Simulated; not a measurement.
The structure in question:

```
O Pb Te Mg
1.0
     8.02320    0.00000    0.00000
     0.00000    8.02320    0.00000
     0.00000    0.00000    8.02320
O Pb Te Mg
24 8 4 4
Direct
  0.26070 0.00000 0.00000
  0.50000 0.76070 0.00000
  0.73930 0.00000 0.00000
  0.50000 0.23930 0.00000
  0.50000 0.00000 0.76070
  0.00000 0.00000 0.73930
  0.26070 0.50000 0.50000
  0.50000 0.26070 0.50000
  0.73930 0.50000 0.50000
  0.50000 0.73930 0.50000
  0.50000 0.50000 0.26070
  0.00000 0.50000 0.23930
  0.76070 0.00000 0.50000
  0.00000 0.76070 0.50000
  0.23930 0.00000 0.50000
  0.00000 0.23930 0.50000
  0.00000 0.00000 0.26070
  0.50000 0.00000 0.23930
  0.76070 0.50000 0.00000
  0.00000 0.26070 0.00000
  0.23930 0.50000 0.00000
  0.00000 0.73930 0.00000
  0.00000 0.50000 0.76070
  0.50000 0.50000 0.73930
  0.25000 0.75000 0.75000
  0.25000 0.25000 0.75000
  0.25000 0.25000 0.25000
  0.25000 0.75000 0.25000
  0.75000 0.75000 0.25000
  0.75000 0.25000 0.25000
  0.75000 0.25000 0.75000
  0.75000 0.75000 0.75000
  0.50000 0.00000 0.00000
  0.50000 0.50000 0.50000
  0.00000 0.00000 0.50000
  0.00000 0.50000 0.00000
  0.00000 0.00000 0.00000
  0.00000 0.50000 0.50000
  0.50000 0.00000 0.50000
  0.50000 0.50000 0.00000
```

What crystal do these data define?

Answer. Formula: MgTePb$_{2}$O$_{6}$. The lattice is face-centred cubic and the space group Fm-3m (No. 225). Type of structure: double perovskite (elpasolite, K₂NaAlF₆ type). The cell has 40 atoms, namely 4 Mg, 4 Te, 8 Pb, 24 O. The polyhedra are MgO6 octahedra and TeO6 octahedra; they share corners. O bonds to four Pb, one Te and one Mg in a distorted octahedral arrangement (2.84 Å to Pb, 1.92 Å to Te, 2.09 Å to Mg). Pb is surrounded by twelve O in a cuboctahedral arrangement at 2.84 Å. Each Te has six O in an octahedral arrangement at 1.92 Å. Each Mg has six O in an octahedral arrangement at 2.09 Å. The bonds build a three-dimensional framework.

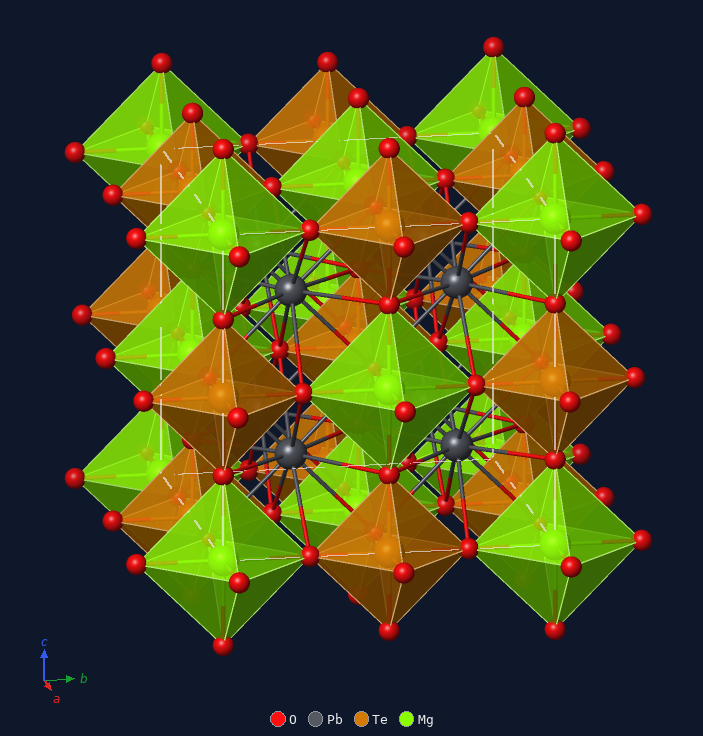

This polyhedral model is shown slightly off an axis. The edges of the conventional unit cell are marked. A few atoms beyond the faces are included.

About the cell: it is a structure as deposited in the Crystallography Open Database, scaled to 101.5 % of the listed volume, and it is unrelaxed. It was run through an electronic-structure code as a DFT input.

At this level of theory the cell isn't at rest (compressed, at 4 GPa and force components up to 0.6 eV/Å), so its distances can differ from those at equilibrium, the more so the softer the solid.

The run behind this (10 atoms in its input) took 60 s of wall time on one thread of Intel Xeon 6975P-C (Granite Rapids). The command was `dft run input.yaml --threads 1 --pin off --max-ram 2560MiB --backend cpu --events-out ev --progress --plain --runs-dir out`. The host was shared, so the time is rough. The program was a development build.
